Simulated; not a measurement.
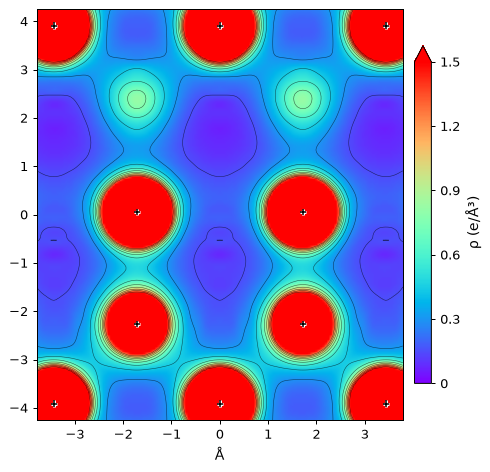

The valence charge density (pseudo) on a plane through atoms (crosses mark nuclei in the plane).

These are results of an electronic-structure code, DFT PBEsol, scalar-relativistic, plane waves, PAW, not measurements.

Candidates:
A. NiGe, a = 5.32 Å, b = 3.44 Å, c = 5.74 Å, α = 90.00°, β = 90.00°, γ = 90.00°. Space group Pnma; computed without spin polarisation.
B. Sb2O3, a = 4.93 Å, b = 12.33 Å, c = 5.40 Å, α = 90.00°, β = 90.00°, γ = 90.00°. Space group Pccn.
C. MgS, a = 5.18 Å, b = 5.18 Å, c = 5.18 Å, α = 90.00°, β = 90.00°, γ = 90.00°. Space group Fm-3m.

### Which candidate gave the map?

Candidate A: NiGe on the (101) plane of the conventional cell, which holds Ni and Ge. Ni–Ge (2.32 Å): ρ is about 0.48 e/Å³ halfway. Ni–Ge (2.38 Å): the density is about 0.44 e/Å³ at the midpoint.

Cost: 3 timed runs behind this (PBEsol cell relaxation; inputs of 2 to 20 atoms) took 5.4 s to 2.8 min of wall time each, on 1 to 8 threads of Arm Neoverse V1 or Intel Xeon Platinum 8488C (Sapphire Rapids). The hosts were shared with other jobs. The program was a development build.
